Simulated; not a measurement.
**K8Nb8CuO24 (cell with a defect): density, localisation and related maps**

```yaml
crystal:
  lattice:
    - [0.00000, 0.00000, -8.44117]
    - [7.98617, 0.00000, -4.22059]
    - [0.00000, -7.98617, -4.22059]
  atoms:
    - { symbol: K, position: [0.49800, 0.25000, 0.24912] }
    - { symbol: K, position: [0.99711, 0.25000, 0.25088] }
    - { symbol: K, position: [0.29733, 0.25000, 0.75000] }
    - { symbol: K, position: [0.70126, 0.25000, 0.75000] }
    - { symbol: K, position: [0.24659, 0.75000, 0.25000] }
    - { symbol: K, position: [0.74659, 0.75000, 0.25000] }
    - { symbol: K, position: [0.49800, 0.74912, 0.75000] }
    - { symbol: K, position: [0.99711, 0.75088, 0.75000] }
    - { symbol: Nb, position: [0.73846, 0.99876, 0.49876] }
    - { symbol: Nb, position: [0.24263, 0.99510, 0.49510] }
    - { symbol: Nb, position: [0.48722, 0.99876, 0.00124] }
    - { symbol: Nb, position: [0.98773, 0.99510, 0.00490] }
    - { symbol: Nb, position: [0.48722, 0.50124, 0.49876] }
    - { symbol: Nb, position: [0.98773, 0.50490, 0.49510] }
    - { symbol: Nb, position: [0.73283, 0.50490, 0.00490] }
    - { symbol: Nb, position: [0.23597, 0.50124, 0.00124] }
    - { symbol: O, position: [0.14704, 0.25000, 0.49195] }
    - { symbol: O, position: [0.63749, 0.25000, 0.49636] }
    - { symbol: O, position: [0.88899, 0.25000, 0.00805] }
    - { symbol: O, position: [0.38385, 0.25000, 0.00364] }
    - { symbol: O, position: [0.89028, 0.74900, 0.49755] }
    - { symbol: O, position: [0.38928, 0.75100, 0.49755] }
    - { symbol: O, position: [0.13683, 0.75100, 0.00245] }
    - { symbol: O, position: [0.63783, 0.74900, 0.00245] }
    - { symbol: O, position: [0.38928, 0.99755, 0.25100] }
    - { symbol: O, position: [0.89028, 0.99755, 0.24900] }
    - { symbol: O, position: [0.14704, 0.99195, 0.75000] }
    - { symbol: O, position: [0.63749, 0.99636, 0.75000] }
    - { symbol: O, position: [0.13683, 0.50245, 0.25100] }
    - { symbol: O, position: [0.63783, 0.50245, 0.24900] }
    - { symbol: O, position: [0.38385, 0.50364, 0.75000] }
    - { symbol: O, position: [0.88899, 0.50805, 0.75000] }
    - { symbol: O, position: [0.27002, 0.50103, 0.49897] }
    - { symbol: O, position: [0.76969, 0.49947, 0.50053] }
    - { symbol: O, position: [0.01899, 0.50103, 0.00103] }
    - { symbol: O, position: [0.52022, 0.49947, 0.99947] }
    - { symbol: O, position: [0.01916, 0.00053, 0.50053] }
    - { symbol: O, position: [0.52106, 0.99897, 0.49897] }
    - { symbol: O, position: [0.27002, 0.99897, 0.00103] }
    - { symbol: O, position: [0.76969, 0.00053, 0.99947] }
    - { symbol: Cu, position: [0.99701, 0.25000, 0.75000] }
```

Spin-polarised.

Method: DFT PBE, scalar-relativistic, plane waves, PAW.

The density is the valence pseudo-density of a PAW calculation; it isn't the true density close to the nuclei.

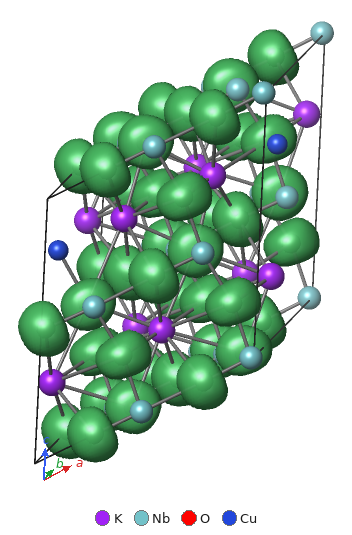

Figure 1. Isosurface of the electron localisation function at 0.65 (green), seen slightly off an axis. Only the valence region is drawn (cores and ρ < 0.01 e/Å³ removed). Sticks mark near contacts.

**What do the ELF domains correspond to?**

At this value the surface marks out 24 regions wrapped around O (the valence shell of each), counted in one cell of 41 atoms. Regions shared between cells count once.


Nb–O (1.83 Å): the ELF peaks at about 0.80 in the valence shell of O, 0.5 Å from its nucleus, and drops to about 0.30 between the two atoms. Cu–O (2.07 Å): the ELF peaks at about 0.80 in the valence shell of O, 0.6 Å from its nucleus, and is about 0.15 at the midpoint; no shared electron pair shows on this line.

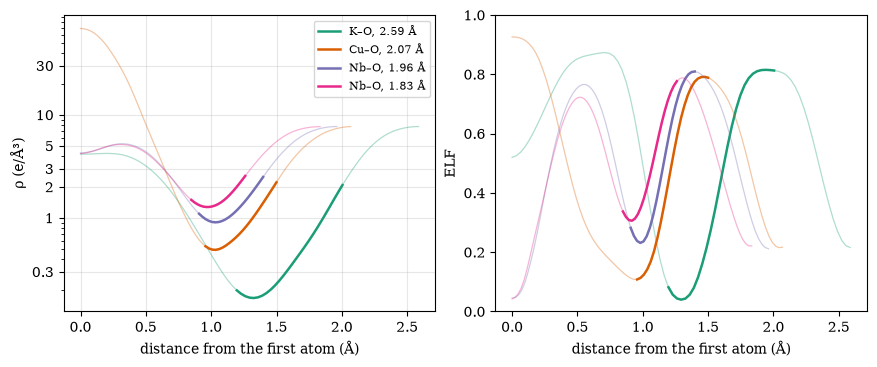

Figure 2. Valence charge density (pseudo) and ELF along straight lines between neighbouring atoms. Thin, pale parts lie inside the atomic spheres.

**Compare the contacts.**

K–O (2.59 Å): ρ is about 0.17 e/Å³ halfway; the ELF is about 0.05 at the midpoint; a closed-shell, largely ionic contact.
Cu–O (2.07 Å): ρ is about 0.49 e/Å³ halfway; the ELF peaks at about 0.80 in the valence shell of O, 0.6 Å from its nucleus, and is about 0.15 at the midpoint (no localised pair shows between them).
Nb–O (1.96 Å): ρ at the midpoint is about 0.94 e/Å³; the ELF peaks at about 0.80 in the valence shell of O, 0.6 Å from its nucleus, and drops to about 0.25 between the two atoms (no shared electron pair shows on this line).
Nb–O (1.83 Å): ρ at the midpoint is about 1.3 e/Å³; the ELF peaks at about 0.80 in the valence shell of O, 0.5 Å from its nucleus, and drops to about 0.30 between the two atoms.

The PBE relaxation behind this (41 atoms in its input) took 31 s of wall time on 4 threads of Intel Xeon 6975P-C (Granite Rapids), with a peak memory of 2.5 GiB. Command: `dft run input.yaml --threads 4 --pin off --max-ram 6144MiB --backend cpu --events-out ev --progress --plain --runs-dir out`. The host was shared, so the time is rough. The program was a development build.
